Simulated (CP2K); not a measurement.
**TiRu: 6 runs along one coordinate**

System: TiRu (Pm-3m, 2 atoms in the cell).
Method: Kohn-Sham DFT of a periodic cell, PBE, GTH-PBE with UZH-TZVP basis, no spin polarisation (CP2K 2026.2).

The 6 runs differ only in the geometry, by an even scaling of the cell at fixed fractional positions. The structure derives from an entry of the Crystallography Open Database.

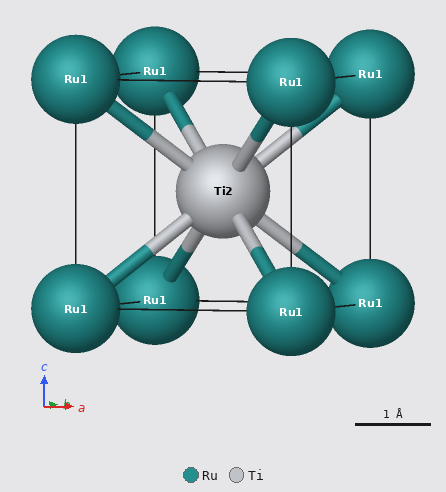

Figure 1. The structure of run 4 (ball-and-stick view of the cell of the calculation, seen at an oblique angle; atoms are numbered from 1 in the order of the input).

## Input of run 4
```
&GLOBAL
  PROJECT tiru_eos
  RUN_TYPE ENERGY_FORCE
  PRINT_LEVEL LOW
&END GLOBAL
&FORCE_EVAL
  METHOD QS
  STRESS_TENSOR ANALYTICAL
  &DFT
    BASIS_SET_FILE_NAME BASIS_MOLOPT_UZH
    POTENTIAL_FILE_NAME POTENTIAL_UZH
    WFN_RESTART_FILE_NAME previous-RESTART.kp
    &MGRID
      CUTOFF 450
      REL_CUTOFF 60
      NGRIDS 4
    &END MGRID
    &QS
      METHOD GPW
      EPS_DEFAULT 1.0E-10
    &END QS
    &KPOINTS
      SCHEME MONKHORST-PACK 9 9 9
      GAMMA_CENTERED T
      SYMMETRY T
      SYMMETRY_BACKEND SPGLIB
    &END KPOINTS
    &SCF
      SCF_GUESS RESTART
      EPS_SCF 1.0E-6
      MAX_SCF 100
      ADDED_MOS 16
      CHOLESKY OFF
      EPS_EIGVAL 1.0E-7
      &DIAGONALIZATION ON
        ALGORITHM STANDARD
      &END DIAGONALIZATION
      &MIXING ON
        METHOD BROYDEN_MIXING
        ALPHA 0.4
        BETA 1.5
        NBUFFER 8
      &END MIXING
      &SMEAR ON
        METHOD FERMI_DIRAC
        ELECTRONIC_TEMPERATURE [K] 580.226
      &END SMEAR
    &END SCF
    &XC
      &XC_FUNCTIONAL
        &GGA_X_PBE
        &END GGA_X_PBE
        &GGA_C_PBE
        &END GGA_C_PBE
      &END XC_FUNCTIONAL
    &END XC
    &PRINT
      &KPOINTS ON
      &END KPOINTS
      &MULLIKEN ON
      &END MULLIKEN
      &MO ON
        ENERGIES T
        OCCUPATION_NUMBERS T
        &EACH
          QS_SCF 0
        &END EACH
        ADD_LAST NUMERIC
      &END MO
    &END PRINT
  &END DFT
  &SUBSYS
    &CELL
      A 3.0873118502 0.0000000000 0.0000000000
      B 0.0000000000 3.0873118502 0.0000000000
      C 0.0000000000 0.0000000000 3.0873118502
      PERIODIC XYZ
    &END CELL
    &COORD
      SCALED
      Ru  0.0000000000 0.0000000000 0.0000000000
      Ti  0.5000000000 0.5000000000 0.5000000000
    &END COORD
    &KIND Ru
      BASIS_SET TZVP-MOLOPT-PBE-GTH-q16
      POTENTIAL GTH-PBE-q16
    &END KIND
    &KIND Ti
      BASIS_SET TZVP-MOLOPT-PBE-GTH-q12
      POTENTIAL GTH-PBE-q12
    &END KIND
    &PRINT
      &ATOMIC_COORDINATES ON
      &END ATOMIC_COORDINATES
      &CELL ON
      &END CELL
    &END PRINT
  &END SUBSYS
  &PRINT
    &FORCES ON
    &END FORCES
    &STRESS_TENSOR ON
    &END STRESS_TENSOR
  &END PRINT
&END FORCE_EVAL
```

Command:
```bash
OMP_NUM_THREADS=1 cp2k.psmp -i tiru_eos.inp -o tiru_eos.out
```

Run 5 differs from it as follows:
```diff
-      A 3.0873118502 0.0000000000 0.0000000000
-      B 0.0000000000 3.0873118502 0.0000000000
-      C 0.0000000000 0.0000000000 3.0873118502
+      A 3.1073598915 0.0000000000 0.0000000000
+      B 0.0000000000 3.1073598915 0.0000000000
+      C 0.0000000000 0.0000000000 3.1073598915
```

## Results, with one run withheld

```tsv
run	volume per atom (Å³)	free energy per atom, from the lowest run given (meV)	pressure (GPa)
1	13.559	69.51	20.86
2	13.848	37.52	14.77
3	14.136	15.95	9.29
4	14.713	0.00	−0.10
5	15.002	?	?
6	15.290	14.50	−7.69
```

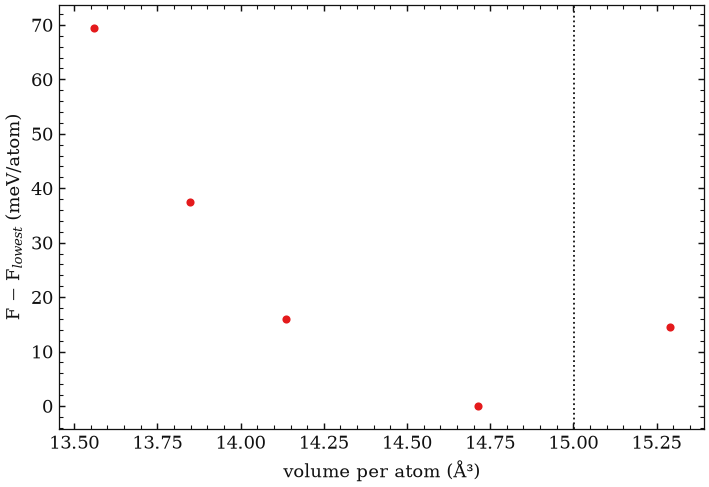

Figure 2. Free energy per atom of the runs given; the dotted line marks run 5.

Estimate the energy of run 5 from the others.

A cubic polynomial in V^(−2/3) (the Birch–Murnaghan form), fitted to the 5 runs given, misses them by at most 0.02 meV per atom. With x = V^(−2/3) − 0.16984 Å⁻², it reads F = 8.4777 + 5232 x + 8.0855e+05 x² + 6.9805e+05 x³ (meV per atom). At run 5 it gives 3.83 meV per atom, and the run itself gives 3.84. The slope of the fit gives a pressure −dF/dV of −4.10 GPa there, and the run prints −4.09 GPa. The fit has its minimum at 14.707 Å³ per atom, where V d²F/dV² gives 215 GPa: the bulk modulus at this level, since symmetry fixes the shape and the positions.

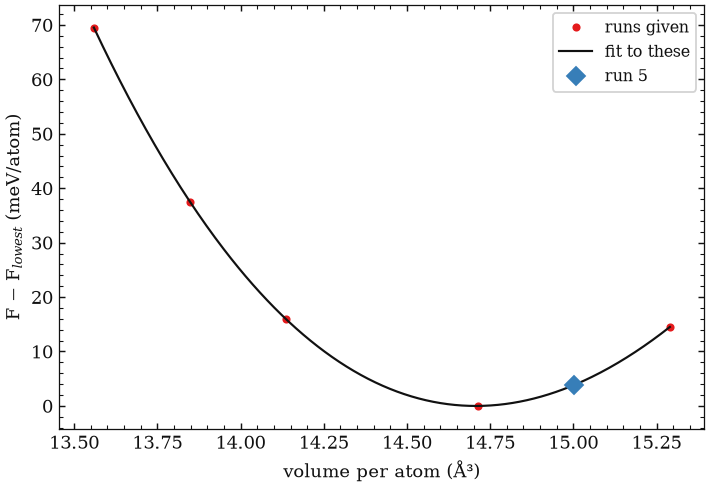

Figure 3. The fit and the withheld run.

## Some lines of the output (run 5)
```
[...]
 CELL| Volume [angstrom^3]:                                            30.003690
 CELL_REF| Volume [angstrom^3]:                                        30.003690
                        Smear method:                                FERMI_DIRAC
  Step     Update method      Time    Convergence         Total energy    Change
  Fermi energy:                                                 0.54406648897255
  Total energy:                                              -152.32379554378838
  Total energy (extrapolated to T->0):                       -152.32374501385837
 MO| E(Fermi):            0.544066 a.u.         14.804802 eV
```

Run times: 6 timed runs behind this (PBE single point; inputs of 2 atoms) needed 78 s to 2.3 min of wall time each (median 90 s), on one thread of Arm Neoverse V1. The hosts were shared with other jobs, which can slow a run.
